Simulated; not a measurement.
# BeCo (Pm-3m): a series of runs

The runs below take BeCo through relaxation of cell and atoms, with PBEsol.

Program: an electronic-structure code. These are calculated values, not measurements. Logs are shortened: lines on timing, memory, paths and dates and some standing lists are left out, and cuts for length are marked.

## (1) The structure

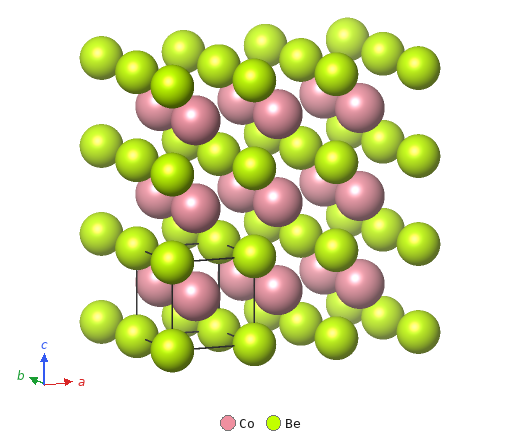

The structure, seen slightly off an axis (cobalt pink, beryllium green).

## (2) Relaxation of cell and atoms, PBEsol, collinear spin, ferromagnetic start

Contents of input.yaml:

```yaml
crystal:
  lattice:
    - [2.606, 0.0, 0.0]
    - [0.0, 2.606, 0.0]
    - [0.0, 0.0, 2.606]
  atoms:
    - { symbol: Co, position: [0.5, 0.5, 0.5], spin: 2.0 }
    - { symbol: Be, position: [0.0, 0.0, 0.0] }
hamiltonian:
  xc: pbesol
  pseudopotentials: { kind: paw }
magnetization:
  spin_polarized: true
kpoints:
  mp_grid: { grid: [10, 10, 10] }
scf:
  occupations: { method: fermi_dirac, width: 0.05 }
output:
  forces: true
  stress: true
  eigenvalues: true
  write_density: true
  write_potential: true
  elf: true
  volumetric_format: npy
relax:
  f_tol: 0.01
  max_steps: 40
  cell: { stress_tol: 0.05 }
```

Potentials or basis: built-in PAW.

The run is started by

```sh
$ dft run input.yaml --threads 2 --pin off --max-ram 5632MiB --backend cpu --events-out ev --progress --plain --runs-dir out
```

Log:

```text
Warning: RAYON_NUM_THREADS=2 ignored (pool sized by the plan → 2); use --threads N
Engine: dft, x86_64-unknown-linux-gnu
Pseudopotentials: kind: paw
Pseudopotential: Co, paw, valence charge 17, recommended cutoff 420 eV (normal), Co.paw
Pseudopotential: Be, paw, valence charge 2, recommended cutoff 420 eV (normal), Be.paw
Functional definition: PBEsol
  exchange = pbesol_x
  correlation = pbesol_c
Crystal: 2 atoms, lattice volume = 17.698 Å³
Basis set: ecut = 420 eV, 341 PW (Γ), exchange–correlation on 36×36×36 points (8 copies of the dense FFT grid, shifted against one another)
Bands: 15, of which v1, the nominal top of the filled ones, is band 10 counted from 1 (9 counted from 0)
Symmetry: 48 space group operations
Space group: Pm-3m (ITA 221), of the structure as read, at distance tolerance 2.6e-5 Å
Magnetic group: BNS 221.92 (UNI 1594), of the structure as read, at distance tolerance 2.6e-5 Å
k-points: 56 of 1000
Non-local potential: Co, projectors of the file, l = 0: 3, l = 1: 2, l = 2: 3, l = 3: 1
Non-local potential: Be, projectors of the file, l = 0: 2, l = 1: 2, l = 2: 1
PAW form: soft (Blöchl's): semilocal exchange-correlation on the pseudo side does not see the compensation charge
PAW frozen core: Co, regenerated for the run's functional, and the local potential with it (the file was generated under x = pbe(κ = 0.804, μ = 0.2195149727645171), c = pbe(β = 0.06672455060314922))
PAW frozen core: Be, regenerated for the run's functional, and the local potential with it (the file was generated under x = pbe(κ = 0.804, μ = 0.2195149727645171), c = pbe(β = 0.06672455060314922))
PAW one-centre angular grid: Co, 590 points (default); XC on 64 Gauss nodes
PAW one-centre angular grid: Be, 110 points (default); XC on 64 Gauss nodes
Initial density: superposition of atomic densities (chi_scale 0.1, normalization cell)
Starting moments: Σ|m| = 2 μB on 1 of 2 sites
Initial wavefunctions: pseudopotential atomic-orbital guess
Functional: x = pbesol(κ = 0.804, μ = 0.12345679012345678), c = pbesol(β = 0.046)
SCF iter   1: F=—  HF=-5183.920624 eV  |F-HF|=—  |Δ(HF+E_count)|=         —  Δρ=1.17e-1 (↑1.17e-1 ↓7.13e-2)  dr2=4.11e0  dr2_m=1.29e-1  M=1.448 μB ∫|m|=1.685 μB  β_m=0.30  ethr=3.10e-3  ⟨swp⟩=5.1  Hψ=8123  notcnv=0
Mixer restart at iter 1: flushing history
preconditioner: auto → none  [metal: Δε(μ)=0.035 eV  Ē_g=11.190 eV  σ=0.050 eV  W_gap=0.17  n_scr=6 (ndim 8)  ℏωp=29.3 eV  f_vac=0.000  D(μ)=1.82/eV (n_scr^D=26)  sad-step TF]
SCF iter   2: F=—  HF=-5182.581261 eV  |F-HF|=—  |Δ(HF+E_count)|=    1.34e0  Δρ=3.26e-2 (↑3.26e-2 ↓2.05e-2)  dr2=1.14e-1  dr2_m=9.77e-2  M=1.377 μB ∫|m|=1.617 μB  β_m=0.32  ethr=3.10e-3  ⟨swp⟩=2.6  Hψ=3939  notcnv=0  defer=83
SCF iter   3: F=—  HF=-5183.011120 eV  |F-HF|=—  |Δ(HF+E_count)|=         —  Δρ=1.34e-1 (↑1.34e-1 ↓8.28e-2)  dr2=4.45e-1  dr2_m=1.87e0  M=0.705 μB ∫|m|=0.829 μB  β_m=1.00  ethr=5.98e-4  ⟨swp⟩=2.6  Hψ=3053  notcnv=0  defer=84
Mixer restart at iter 3: flushing history
SCF iter   4: F=—  HF=-5185.264191 eV  |F-HF|=—  |Δ(HF+E_count)|=    2.25e0  Δρ=1.98e-1 (↑1.49e-1 ↓1.98e-1)  dr2=1.39e1  dr2_m=1.13e-1  M=0.485 μB ∫|m|=0.599 μB  β_m=0.32  ethr=2.63e-4  ⟨swp⟩=4.1  Hψ=4637  notcnv=0  defer=85
SCF iter   5: F=—  HF=-5184.979323 eV  |F-HF|=—  |Δ(HF+E_count)|=   2.85e-1  Δρ=1.21e-1 (↑1.21e-1 ↓7.99e-2)  dr2=3.90e0  dr2_m=7.06e-2  M=0.508 μB ∫|m|=0.596 μB  β_m=0.27  ethr=2.63e-4  ⟨swp⟩=3.9  Hψ=5569  notcnv=0  defer=92
SCF iter   6: F=—  HF=-5183.916858 eV  |F-HF|=—  |Δ(HF+E_count)|=    1.06e0  Δρ=1.84e-2 (↑1.20e-2 ↓1.84e-2)  dr2=3.77e-2  dr2_m=3.23e-2  M=0.523 μB ∫|m|=0.613 μB  β_m=0.53  ethr=2.63e-4  ⟨swp⟩=3.1  Hψ=4635  notcnv=0  defer=101
SCF iter   7: F=—  HF=-5183.966842 eV  |F-HF|=—  |Δ(HF+E_count)|=   5.00e-2  Δρ=1.69e-2 (↑2.70e-3 ↓1.69e-2)  dr2=2.52e-2  dr2_m=1.42e-2  M=0.483 μB ∫|m|=0.561 μB  β_m=0.40  ethr=1.98e-4  ⟨swp⟩=2.9  Hψ=3963  notcnv=0  defer=100
[... 4 lines left out ...]
SCF iter  12: F=—  HF=-5183.969894 eV  |F-HF|=—  |Δ(HF+E_count)|=   8.11e-6  Δρ=1.72e-5 (↑2.85e-6 ↓1.72e-5)  dr2=4.33e-8  dr2_m=1.11e-8  M=0.446 μB ∫|m|=0.510 μB  β_m=0.95  ethr=6.53e-8  ⟨swp⟩=2.1  Hψ=2303  notcnv=0  defer=100
SCF iter  13: F=—  HF=-5183.969894 eV  |F-HF|=—  |Δ(HF+E_count)|=   1.10e-8  Δρ=7.40e-6 (↑7.40e-6 ↓4.81e-6)  dr2=1.78e-9  dr2_m=5.83e-9  M=0.446 μB ∫|m|=0.510 μB  β_m=0.91  ethr=2.28e-10  ⟨swp⟩=2.0  Hψ=2390  notcnv=0  defer=100
SCF iter  14: F=-5183.969894 eV  HF=-5183.969894 eV  |F-HF|=3.64e-12  |Δ(HF+E_count)|=  1.55e-10  Δρ=7.25e-7 (↑5.06e-7 ↓7.25e-7)  dr2=5.16e-12  dr2_m=5.91e-11  M=0.446 μB ∫|m|=0.510 μB  ethr=9.35e-12  ⟨swp⟩=7.9  Hψ=8444  notcnv=0
SCF 1 converged in 14 iterations: F = -5183.969894 eV  dr2 = 5.16e-12
relax step   1: F+E_penalty+E_count = -5183.96989423 eV  Δ(F+E_penalty+E_count) = +0.000e0 eV  max|allowed force component| = 4.227e-29 eV/Å  Δτ_max = 0.0000 Å  P = -8.874 GPa  Ω = 17.698 Å³  (14 SCF iters, dr2 threshold 1.00e-7 eV, accepted)
[... 3 lines left out ...]
relax step   4: F+E_penalty+E_count = -5183.99333424 eV  Δ(F+E_penalty+E_count) = -9.358e-6 eV  max|allowed force component| = 9.256e-29 eV/Å  Δτ_max = 0.0000 Å  P = -0.000 GPa  Ω = 16.904 Å³  energy of the carried Pulay correction = +6.016e-4 eV  (8 SCF iters, dr2 threshold 2.00e-7 eV, accepted)
[... 15 lines left out ...]
relax step   5: F+E_penalty+E_count = -5183.99287369 eV  Δ(F+E_penalty+E_count) = +4.606e-4 eV  max|allowed force component| = 1.511e-28 eV/Å  Δτ_max = 0.0000 Å  P = -0.047 GPa  Ω = 16.904 Å³  stress off target by 4.69e-2 GPa  SCF on the basis re-selected at this cell (its energy is not comparable with the rows above)  (11 SCF iters)
[... 1 line left out ...]
SCF converged after 11 iterations
Magnetization: 0.3939 μB (9.6969 up, 9.3031 down)
Absolute magnetization: 0.4448 μB (∫|ρ↑−ρ↓|, with the PAW one-centre terms)
Spin contamination: 0.0024 ħ² per cell (⟨S²⟩ above its minimum at these occupations)
Per-site moments (μB) at R_I (Å): [(0.4090028824411097, 0.9168247399131934), (-0.015850031829439584, 0.9168247399131934)]
Free energy (F): -5183.992874 eV
Harris-Foulkes:  -5183.992874 eV  (|F-HF|=9.09e-13)
Internal energy: -5183.978349 eV  (E = F + TS)
E sigma→0 (E₀):  -5183.985611 eV
Entropy (-TS):   -0.014525 eV (-7.262 meV/atom)
Fermi energy:    15.119933 eV
--- Per-component energies (eV) ---
  E_band       = -274.304021
  E_kinetic    = 479.781522
  E_local      = -3342.293894  (includes V_loc(G=0)·N_el)
  E_nonlocal   = 460.392930
  E_hartree    = 1422.905491
  E_xc         = -179.114673
  E_vxc        = -227.620798  (∫ρ·V_xc dr)
  E_paw        = -1540.683723  (= ΣΔE_a)
  E_vpaw       = -490.374920  (= ΣTr[D̂ρ^β])
  E_aug_tail   = 0.000095  (compensation charges beyond the density's cutoff)
  E_ewald      = -2485.164050
  E_core_change = 0.197951  (= ΣΔE_core)
  E_smearing   = -0.014525  (= −TS)
  E_closure    = -0.000000  (closes the sum)
  Σ components = -5183.992874   (vs F -5183.992874, Δ=0.00e0)
--- Forces (eV/Å), atoms counted from 1 ---
  atom   1  Co    -0.00000000    -0.00000000     0.00000000
  atom   2  Be    -0.00000000     0.00000000    -0.00000000
  max |Σ_I F_I| component: 3.04e-28 eV/Å
--- Stress (GPa, compression-positive) ---
       -0.046934      -0.000000       0.000000
       -0.000000      -0.046934       0.000000
       -0.000000       0.000000      -0.046934
  P = ⅓ Tr σ = -0.0469 GPa (-0.469 kbar)
--- Band table (eV; the first three rows and the last of 112) ---
  k-point 0 ↑: bands = ["-79.3263", "-42.6870", "-42.6870", "-42.6870", "5.3084", "12.1282", "12.1282", "14.8704", "14.8704", "14.8704", "22.9598", "22.9598", "22.9598", "30.6280", "30.6280"]
  k-point 1 ↑: bands = ["-79.3251", "-42.6998", "-42.6859", "-42.6859", "5.5165", "12.1538", "12.1747", "14.7235", "14.7235", "14.8803", "21.8777", "23.3071", "23.3071", "30.6346", "31.8371"]
  k-point 2 ↑: bands = ["-79.3218", "-42.7334", "-42.6830", "-42.6830", "6.1214", "12.1733", "12.2988", "14.3721", "14.3721", "14.9062", "19.8293", "24.2577", "24.2577", "30.6536", "33.9550"]
  k-point 55 ↓: bands = ["-78.8070", "-42.3230", "-42.3230", "-42.3230", "11.1686", "11.1686", "11.1686", "16.0376", "16.0376", "21.9474", "21.9474", "21.9474", "22.7836", "22.7836", "22.7836"]
--- Relaxed structure (4 steps of the walk, 4 accepted, 1 SCFs on fresh bases) ---
  F+E_penalty+E_count = -5183.99287369 eV   max|allowed force component| = 1.511e-28 eV/Å   (the final SCF, on the basis selected at the relaxed cell)
  cell:  # Å, volume = 16.9042 Å³
    - [2.5664436867325615, -9.388908478887775e-34, 1.2438297557500897e-34]
    - [-6.821001886371459e-34, 2.5664436867325615, -3.2098832406453924e-35]
    - [2.527783052008247e-34, -3.2098832406453924e-35, 2.5664436867325615]
  atoms:
    - { symbol: Co, position: [0.5000000000000001, 0.5000000000000001, 0.5000000000000001] }
    - { symbol: Be, position: [6.721500692271764e-47, 5.77372513072573e-37, 3.849150087057132e-37] }
```

It took 5.4 s on 2 threads of Intel Xeon 6975P-C (Granite Rapids), shared host; peak memory 0.34 GiB.

Results:

* Free energy: -5183.9929 eV
* Relaxed volume: 8.45 Å³/atom
* Relaxed cell: a = 2.566 Å, b = 2.566 Å, c = 2.566 Å, α = 90.00°, β = 90.00°, γ = 90.00°
* Space group after relaxing (to 0.05 Å): Pm-3m (No. 221)
* Energy gained by relaxing: 11.5 meV/atom
* Ionic steps: 5
* Pressure after relaxing: 0.0 GPa
* Band gap on the k mesh: none (metal or under the smearing width)
* Net moment: 0.39 μB per cell
* Absolute moment: 0.44 μB per cell
* Site moments: Co +0.41; Be -0.02 μB

Step by step:
```csv
step,energy change (eV),largest force (eV/Å),volume (Å³)
1,0.0000,0.0000,17.70
2,-0.0175,0.0000,17.29
3,-0.0234,0.0000,16.88
4,-0.0234,0.0000,16.90
5,-0.0230,0.0000,16.90
```

Final structure:
```cif
data_structure
_symmetry_space_group_name_H-M 'P 1'
_symmetry_Int_Tables_number 1
_cell_length_a 2.5664
_cell_length_b 2.5664
_cell_length_c 2.5664
_cell_angle_alpha 90.000
_cell_angle_beta 90.000
_cell_angle_gamma 90.000
_cell_volume 16.90
loop_
_atom_site_label
_atom_site_type_symbol
_atom_site_fract_x
_atom_site_fract_y
_atom_site_fract_z
_atom_site_occupancy
Co1 Co 0.50000 0.50000 0.50000 1
Be1 Be 0.00000 0.00000 0.00000 1
```

Levels at points of the mesh, in eV from the Fermi level:
Spin up:
```
              k point  band 7  band 8  band 9  band 10  band 11  band 12  band 13  band 14
   (0.00, 0.00, 0.00)   -2.99   -0.25   -0.25    -0.25     7.84     7.84     7.84    15.51
  (0.00, 0.00, -0.50)   -2.48   -1.51   -1.51    -0.15     1.31    12.79    12.79    15.60
 (0.00, -0.50, -0.50)   -1.40   -1.40   -1.03    -1.03     0.48     6.57     7.40    12.83
(-0.50, -0.50, -0.50)   -4.20    0.53    0.53     6.77     6.77     6.77     7.46     7.46
```
Spin down:
```tsv
k point	band 7	band 8	band 9	band 10	band 11	band 12
(0.00, 0.00, 0.00)	-2.71	0.22	0.22	0.22	7.83	7.83
(0.00, 0.00, -0.50)	-2.17	-1.11	-1.11	0.33	1.64	12.83
(0.00, -0.50, -0.50)	-1.41	-1.41	-0.59	-0.59	0.87	6.76
(-0.50, -0.50, -0.50)	-3.95	0.92	0.92	6.83	6.83	6.83
```

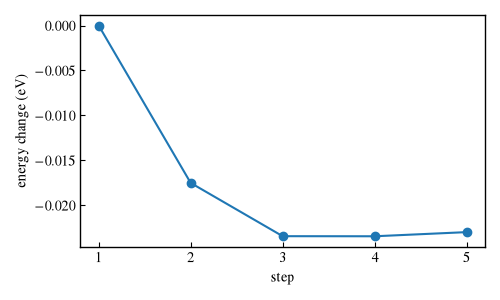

Energy along the run.

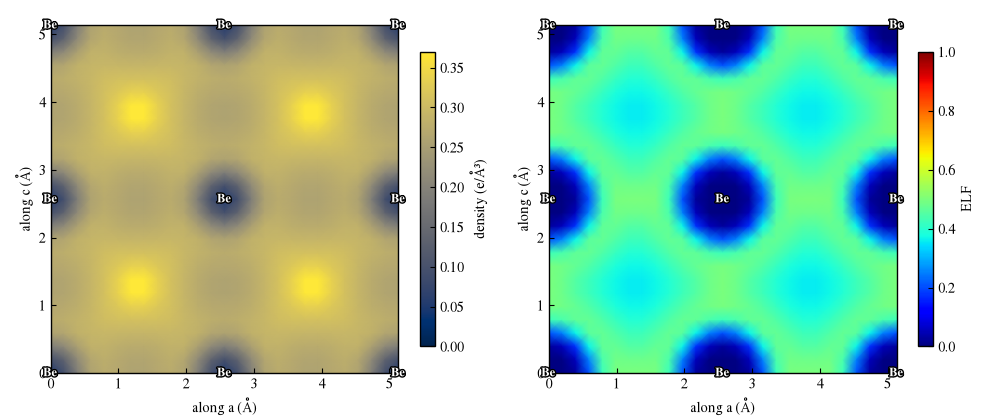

Density (left) and ELF (right) in the ac plane at y = 0.000 (fractional), which holds Be. Only atoms in the plane are labelled. Both are smooth PAW fields of the valence electrons: close to the nuclei they are not physical.

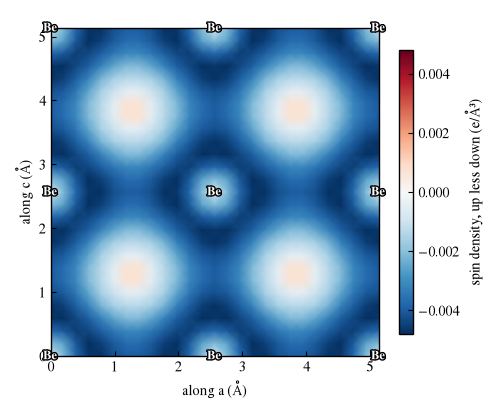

Spin density in the ac plane at y = 0.000 (fractional), which holds Be.

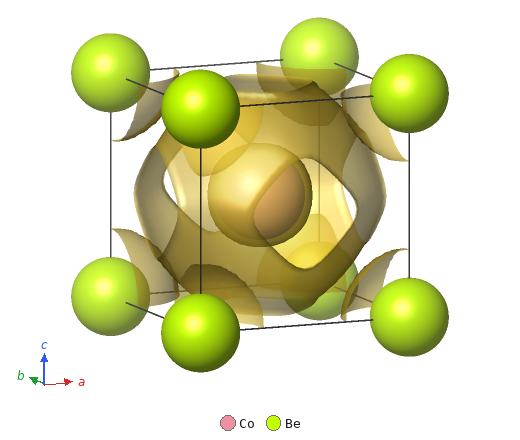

Surface of ELF = 0.41, just under the lower of the main maxima, in one cell; it is cut at the cell's faces.

ELF peaks at 0.50 on the Be–Be line, 1.2 Å from Be; 0.47 beside Be, off the lines to its neighbours, 1.0 Å from Be.

Caveat: the plane-wave basis is chosen anew once the cell has moved, so the energies of steps on either side of that aren't comparable; the PAW data sets come from PBE, with cores solved anew for the run's functional, which leaves a small shift of forces and pressure.

(Part 1 of 2 ends here.)
